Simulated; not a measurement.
## Run report: Ca$_{4}$Al$_{6}$O$_{13}$, field-gradient calculation (part 2 of 2)

Continued. System: Ca$_{4}$Al$_{6}$O$_{13}$ (I-43m, 23 atoms in the cell). Method: DFT, r2SCAN, plane-wave PAW, default files, scalar-relativistic, no spin polarisation; cutoff 500 eV, 4×4×4 k-mesh, Fermi–Dirac smearing of 0.01 eV. The structure derives from an entry of the Crystallography Open Database. It belongs to a series of runs on one base structure; here: functional r2SCAN.

Geometry of the input (Å; fractional positions):
```
-4.4300  4.4300  4.4300
4.4300  -4.4300  4.4300
4.4300  4.4300  -4.4300
Ca 0.3200  0.3200  0.3200
Ca 0.6800  0.0000  0.0000
Ca -0.0000  -0.0000  0.6800
Ca 0.0000  0.6800  -0.0000
Al 0.5000  0.2500  0.7500
Al 0.7500  0.5000  0.2500
Al 0.5000  0.7500  0.2500
Al 0.2500  0.5000  0.7500
Al 0.2500  0.7500  0.5000
Al 0.7500  0.2500  0.5000
O  0.0000  0.0000  0.0000
O  0.4520  0.4520  0.7300
O  0.5480  0.2780  -0.0000
O  0.7220  0.7220  0.2700
O  0.2780  0.5480  0.0000
O  0.7300  0.4520  0.4520
O  -0.0000  0.5480  0.2780
O  0.2700  0.7220  0.7220
O  0.0000  0.2780  0.5480
O  0.5480  -0.0000  0.2780
O  0.4520  0.7300  0.4520
O  0.2780  0.0000  0.5480
O  0.7220  0.2700  0.7220
```

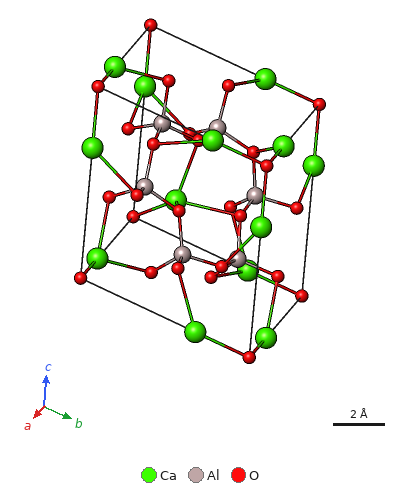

**Figure 1.** The structure (ball-and-stick view of the cell of the calculation, seen slightly off an axis).

### Output, continued
```
  k-point 1: bands = ["-37.7102", "-37.7064", "-37.7064", "-37.7063", "-17.8910", "-17.8901", "-17.8893", "-17.8848", "-17.8839", "-17.8786", "-17.8765", "-17.8741", "-17.7490", "-17.6250", "-17.6235", "-17.6231", "-14.8179", "-14.3956", "-14.2581", "-14.2403", "-13.9979", "-13.9261", "-13.7235", "-13.7161", "-13.7102", "-13.6873", "-13.6820", "-13.6712", "-11.9422", "-1.5801", "-1.4928", "-1.0868", "-0.9966", "-0.7677", "-0.1745", "-0.1319", "-0.0939", "0.3462", "0.4375", "0.4739", "0.5663", "0.5845", "0.7400", "1.1498", "1.1767", "1.2052", "1.3017", "1.8458", "1.9724", "1.9947", "2.0387", "2.0999", "2.2063", "2.2575", "2.2877", "2.3192", "2.3260", "2.3659", "2.5097", "2.7372", "2.7503", "2.7596", "2.8016", "2.8456", "2.8548", "3.0096", "3.0455", "3.0634", "7.6188", "8.9770", "8.9829", "8.9959", "9.0718", "9.0915", "9.4957", "9.4978", "9.5731", "9.5858", "9.6512", "9.6875", "9.7514", "9.7977", "10.4578", "10.4865", "10.5431", "10.5439", "10.6949", "10.7114", "10.7873", "11.2589", "11.5794"]
  k-point 2: bands = ["-37.7101", "-37.7065", "-37.7064", "-37.7063", "-17.8940", "-17.8901", "-17.8898", "-17.8881", "-17.8836", "-17.8778", "-17.8738", "-17.8716", "-17.7471", "-17.6267", "-17.6244", "-17.6233", "-14.6947", "-14.5727", "-14.2786", "-14.2485", "-13.9551", "-13.8504", "-13.7322", "-13.7239", "-13.7183", "-13.6921", "-13.6876", "-13.6697", "-11.9420", "-1.6612", "-1.5281", "-1.1695", "-1.0039", "-0.6000", "-0.1470", "-0.0985", "-0.0318", "0.3219", "0.3813", "0.5122", "0.5236", "0.7948", "0.8749", "0.8869", "1.1537", "1.2228", "1.3836", "1.5863", "1.9473", "2.0934", "2.1261", "2.2059", "2.2081", "2.2281", "2.2295", "2.3308", "2.3538", "2.4514", "2.5586", "2.5814", "2.6506", "2.6561", "2.7992", "2.8793", "2.9449", "2.9780", "2.9815", "3.0439", "8.6020", "8.6122", "9.1434", "9.2000", "9.2103", "9.2865", "9.3055", "9.3349", "9.4041", "9.4101", "9.4612", "9.5989", "9.6950", "9.7755", "10.3819", "10.4079", "10.5497", "10.5914", "10.6437", "10.6929", "10.8172", "10.9450", "11.3031"]
  k-point 7: bands = ["-37.7099", "-37.7065", "-37.7065", "-37.7065", "-17.9014", "-17.9014", "-17.8860", "-17.8860", "-17.8860", "-17.8692", "-17.8692", "-17.8692", "-17.7467", "-17.6256", "-17.6256", "-17.6256", "-14.5705", "-14.5705", "-14.2656", "-14.2656", "-14.2656", "-13.7697", "-13.7155", "-13.7155", "-13.7155", "-13.6544", "-13.6544", "-13.6544", "-11.9431", "-1.8123", "-1.3493", "-1.3493", "-1.3493", "0.0233", "0.0233", "0.0822", "0.1118", "0.1118", "0.1118", "0.7278", "0.7278", "0.7278", "0.8906", "0.8906", "1.1553", "1.3050", "1.3050", "1.3050", "2.0238", "2.0238", "2.0238", "2.1874", "2.1874", "2.1874", "2.2742", "2.2742", "2.2742", "2.4795", "2.4795", "2.4795", "2.6162", "2.6162", "2.7579", "2.7579", "2.7579", "3.1592", "3.1592", "3.1592", "9.1319", "9.1319", "9.1319", "9.1319", "9.1572", "9.1572", "9.1997", "9.1997", "9.1997", "9.5573", "9.5573", "9.5573", "9.7339", "9.7339", "10.4508", "10.4508", "10.4508", "10.7036", "10.8117", "10.8117", "10.8117", "10.8741", "10.8741"]
--- Löwdin populations: 23 sites ---
  site symbol       q [e]
     0     Ca      8.2028
     1     Ca      8.2028
     2     Ca      8.2028
     3     Ca      8.2028
     4     Al      1.7657
     5     Al      1.7657
     6     Al      1.7657
     7     Al      1.7657
     8     Al      1.7657
     9     Al      1.7657
    10      O      7.3402
    11      O      6.9725
    12      O      6.9725
    13      O      6.9725
    14      O      6.9725
    15      O      6.9725
    16      O      6.9725
    17      O      6.9725
    18      O      6.9725
    19      O      6.9725
    20      O      6.9725
    21      O      6.9725
    22      O      6.9725
  spilling = 0.011650 (of n_electrons = 136.000000)
```

### File rho_z.tsv
```
# z_ang	rho[e/angstrom^3]
# format = dft-planar-average/11
# lattice	-4.430000000	4.430000000	4.430000000
# lattice	4.430000000	-4.430000000	4.430000000
# lattice	4.430000000	4.430000000	-4.430000000
# sites	23
# site	20	1.417600000	1.417600000	1.417600000
# site	20	-3.012400000	3.012400000	3.012400000
# site	20	3.012400000	3.012400000	-3.012400000
# site	20	3.012400000	-3.012400000	3.012400000
# site	13	2.215000000	4.430000000	0.000000000
# site	13	0.000000000	2.215000000	4.430000000
# site	13	2.215000000	0.000000000	4.430000000
# site	13	4.430000000	2.215000000	0.000000000
# site	13	4.430000000	0.000000000	2.215000000
# site	13	0.000000000	4.430000000	2.215000000
# site	8	0.000000000	0.000000000	0.000000000
# site	8	3.233900000	3.233900000	0.770820000
# site	8	-1.196100000	1.196100000	3.659180000
# site	8	1.196100000	1.196100000	5.200820000
# site	8	1.196100000	-1.196100000	3.659180000
# site	8	0.770820000	3.233900000	3.233900000
# site	8	3.659180000	-1.196100000	1.196100000
# site	8	5.200820000	1.196100000	1.196100000
# site	8	3.659180000	1.196100000	-1.196100000
# site	8	-1.196100000	3.659180000	1.196100000
# site	8	3.233900000	0.770820000	3.233900000
# site	8	1.196100000	3.659180000	-1.196100000
# site	8	1.196100000	5.200820000	1.196100000
0.000000	6.819317e-1
0.127883	6.606719e-1
0.255766	6.000107e-1
0.383649	5.103057e-1
0.511532	4.085109e-1
0.639415	3.131473e-1
0.767299	2.373347e-1
0.895182	1.851767e-1
1.023065	1.554855e-1
1.150948	1.466043e-1
1.278831	1.576092e-1
1.406714	1.895958e-1
1.534597	2.441867e-1
1.662480	3.177939e-1
1.790363	3.993023e-1
1.918246	4.736490e-1
2.046129	5.276324e-1
2.174012	5.535844e-1
2.301896	5.496386e-1
2.429779	5.199918e-1
2.557662	4.748153e-1
2.685545	4.278495e-1
2.813428	3.919993e-1
2.941311	3.735435e-1
3.069194	3.706204e-1
3.197077	3.776262e-1
3.324960	3.887350e-1
3.452843	3.998646e-1
3.580726	4.095863e-1
3.708609	4.168242e-1
3.836493	4.195910e-1
3.964376	4.168242e-1
4.092259	4.095863e-1
4.220142	3.998646e-1
4.348025	3.887350e-1
4.475908	3.776262e-1
4.603791	3.706204e-1
4.731674	3.735435e-1
4.859557	3.919993e-1
4.987440	4.278495e-1
5.115323	4.748153e-1
5.243206	5.199918e-1
5.371090	5.496386e-1
5.498973	5.535844e-1
5.626856	5.276324e-1
5.754739	4.736490e-1
5.882622	3.993023e-1
6.010505	3.177939e-1
6.138388	2.441867e-1
6.266271	1.895958e-1
6.394154	1.576092e-1
6.522037	1.466043e-1
6.649920	1.554855e-1
6.777803	1.851767e-1
6.905687	2.373347e-1
7.033570	3.131473e-1
7.161453	4.085109e-1
7.289336	5.103057e-1
7.417219	6.000107e-1
7.545102	6.606719e-1
```

### File v_z.tsv
```
# z_ang	v_es[eV]	v_tot[eV]
# format = dft-planar-average/11
# xc	r2scan
# density_cutoff_ev	2000
# datasets	Ca=:simpson_from_first_knot:soft:shift=0	Al=:simpson_from_first_knot:soft:shift=0	O=:simpson_from_first_knot:soft:shift=0
# lattice	-4.430000000	4.430000000	4.430000000
# lattice	4.430000000	-4.430000000	4.430000000
# lattice	4.430000000	4.430000000	-4.430000000
# sites	23
# site	20	1.417600000	1.417600000	1.417600000
# site	20	-3.012400000	3.012400000	3.012400000
# site	20	3.012400000	3.012400000	-3.012400000
# site	20	3.012400000	-3.012400000	3.012400000
# site	13	2.215000000	4.430000000	0.000000000
# site	13	0.000000000	2.215000000	4.430000000
# site	13	2.215000000	0.000000000	4.430000000
# site	13	4.430000000	2.215000000	0.000000000
# site	13	4.430000000	0.000000000	2.215000000
# site	13	0.000000000	4.430000000	2.215000000
# site	8	0.000000000	0.000000000	0.000000000
# site	8	3.233900000	3.233900000	0.770820000
# site	8	-1.196100000	1.196100000	3.659180000
# site	8	1.196100000	1.196100000	5.200820000
# site	8	1.196100000	-1.196100000	3.659180000
# site	8	0.770820000	3.233900000	3.233900000
# site	8	3.659180000	-1.196100000	1.196100000
# site	8	5.200820000	1.196100000	1.196100000
# site	8	3.659180000	1.196100000	-1.196100000
# site	8	-1.196100000	3.659180000	1.196100000
# site	8	3.233900000	0.770820000	3.233900000
# site	8	1.196100000	3.659180000	-1.196100000
# site	8	1.196100000	5.200820000	1.196100000
0.000000	2.966500e-1	-9.928345e0
0.127883	4.903786e-1	-9.688736e0
0.255766	1.042707e0	-8.954681e0
0.383649	1.866124e0	-7.767348e0
0.511532	2.841150e0	-6.321479e0
0.639415	3.861380e0	-4.847089e0
0.767299	4.752913e0	-3.560320e0
0.895182	5.255679e0	-2.727633e0
1.023065	5.329042e0	-2.395620e0
1.150948	5.214304e0	-2.356397e0
1.278831	4.875604e0	-2.770005e0
1.406714	4.223456e0	-3.779489e0
1.534597	3.424882e0	-5.070242e0
1.662480	2.624555e0	-6.339495e0
1.790363	1.869637e0	-7.486911e0
1.918246	1.221768e0	-8.436423e0
2.046129	7.725233e-1	-9.114602e0
2.174012	5.828854e-1	-9.481102e0
2.301896	6.744133e-1	-9.485257e0
2.429779	1.037400e0	-9.122282e0
2.557662	1.605415e0	-8.498602e0
2.685545	2.190724e0	-7.829377e0
2.813428	2.699884e0	-7.221223e0
2.941311	3.076164e0	-6.758375e0
3.069194	3.193821e0	-6.561741e0
3.197077	3.178709e0	-6.504495e0
3.324960	3.163567e0	-6.491932e0
3.452843	3.048662e0	-6.613670e0
3.580726	2.881455e0	-6.825210e0
3.708609	2.770863e0	-7.056979e0
3.836493	2.739132e0	-7.170078e0
3.964376	2.770863e0	-7.056979e0
4.092259	2.881455e0	-6.825210e0
4.220142	3.048662e0	-6.613670e0
4.348025	3.163567e0	-6.491932e0
4.475908	3.178709e0	-6.504495e0
4.603791	3.193821e0	-6.561741e0
4.731674	3.076164e0	-6.758375e0
4.859557	2.699884e0	-7.221223e0
4.987440	2.190724e0	-7.829377e0
5.115323	1.605415e0	-8.498602e0
5.243206	1.037400e0	-9.122282e0
5.371090	6.744133e-1	-9.485257e0
5.498973	5.828854e-1	-9.481102e0
5.626856	7.725233e-1	-9.114602e0
5.754739	1.221768e0	-8.436423e0
5.882622	1.869637e0	-7.486911e0
6.010505	2.624555e0	-6.339495e0
6.138388	3.424882e0	-5.070242e0
6.266271	4.223456e0	-3.779489e0
6.394154	4.875604e0	-2.770005e0
6.522037	5.214304e0	-2.356397e0
6.649920	5.329042e0	-2.395620e0
6.777803	5.255679e0	-2.727633e0
6.905687	4.752913e0	-3.560320e0
7.033570	3.861380e0	-4.847089e0
7.161453	2.841150e0	-6.321479e0
7.289336	1.866124e0	-7.767348e0
7.417219	1.042707e0	-8.954681e0
7.545102	4.903786e-1	-9.688736e0
```

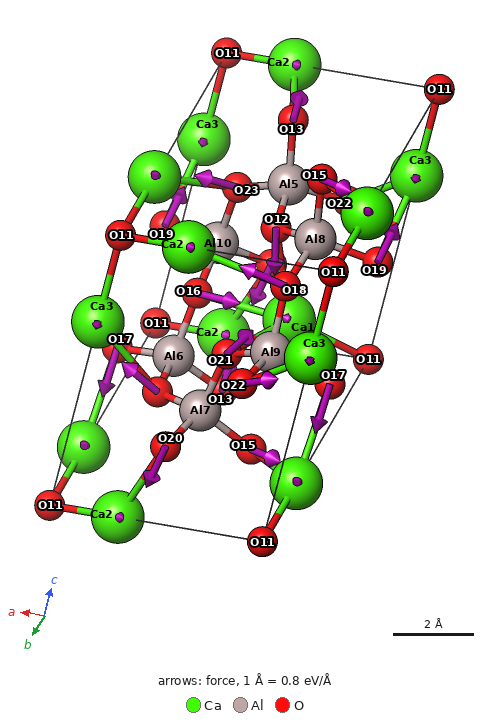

**Figure 2.** Forces on the atoms as pink arrows (ball-and-stick view of the cell of the calculation, seen at an oblique angle; atoms are numbered from 1 in the order of the input). The largest act on O12, O13, O14, O15, O16, O17 and 6 more (1.08 eV/Å). The geometry is not a stationary point of this energy.

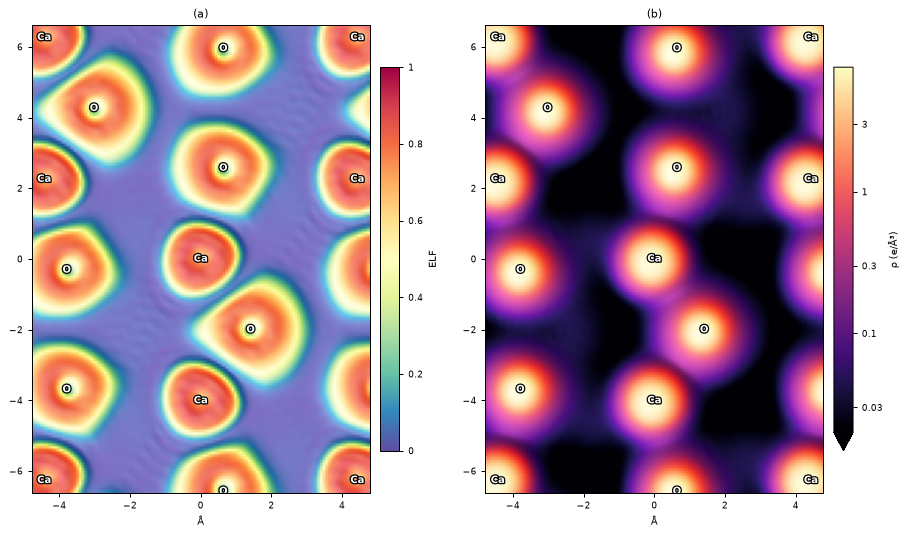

**Figure 3.** (a) ELF; (b) valence charge density (pseudo) on the (101) plane of the conventional cell. Atoms in the plane: Ca and O. Ca–O (2.46 Å): the density is about 0.23 e/Å³ at the midpoint; the ELF is about 0.10 at the midpoint, as expected for ionic bonding with no shared pair. Ca–O (2.65 Å): ρ at the midpoint is about 0.15 e/Å³; the ELF is about 0.05 at the midpoint, as expected for two separate closed shells. Away from the nuclei the density in this plane falls to 0.008 e/Å³ at its lowest. The strong features right at Ca lie inside the PAW spheres (semicore, d or f shells) and say nothing about bonding. In a PAW calculation such maps are meaningful between the atoms, not at the nuclei.

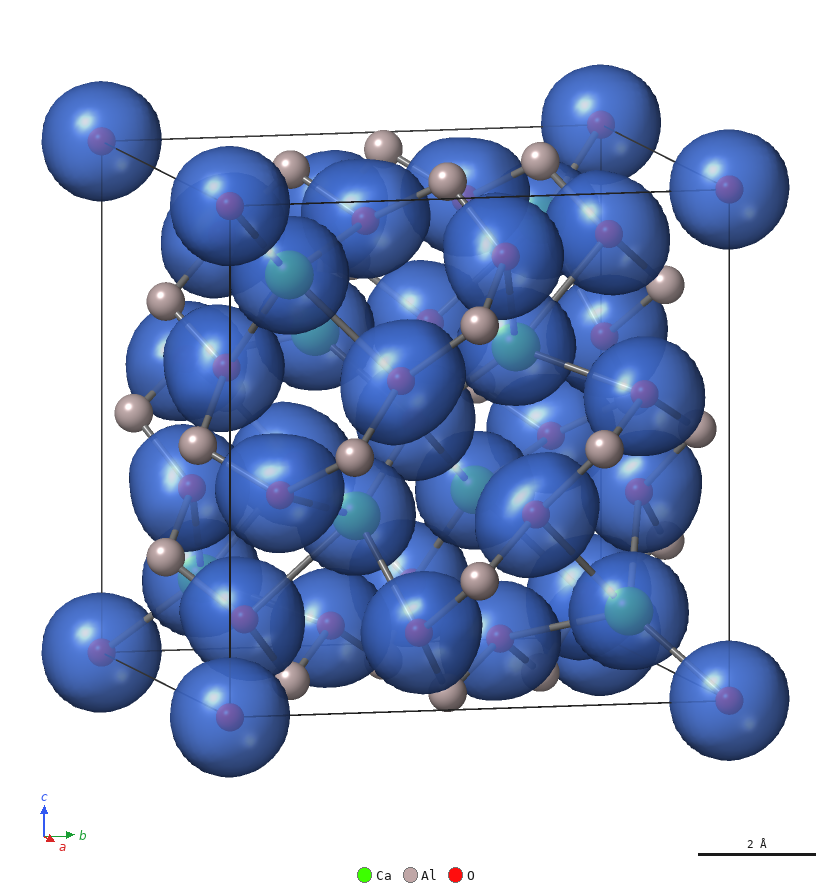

**Figure 4.** Isosurface of the valence electron density at 0.3 e/Å³ (blue), seen slightly off an axis. Sticks mark near contacts. The outline is the cell set on symmetry axes. At this value the density breaks into separate islands; it holds about 80 % of the electrons treated as valence (semicore included). It is pinched off along the Ca–O (2.46 Å) and Ca–O (2.65 Å) contacts. On the grid the lowest density along these lines, outside the cores, is 0.63 e/Å³ (Al–O, 1.75 Å), 0.23 e/Å³ (Ca–O, 2.46 Å) and 0.15 e/Å³ (Ca–O, 2.65 Å).

The run behind this (23 atoms in its input) took 37 s of wall time on 4 threads of Arm Neoverse N1, with a peak memory of 1.7 GiB. Launch command: `dft run input.yaml --threads 4 --pin off --max-ram 8192MiB --backend cpu --events-out ev --progress --plain --runs-dir out`. The host was shared with other jobs. The program was a development build.
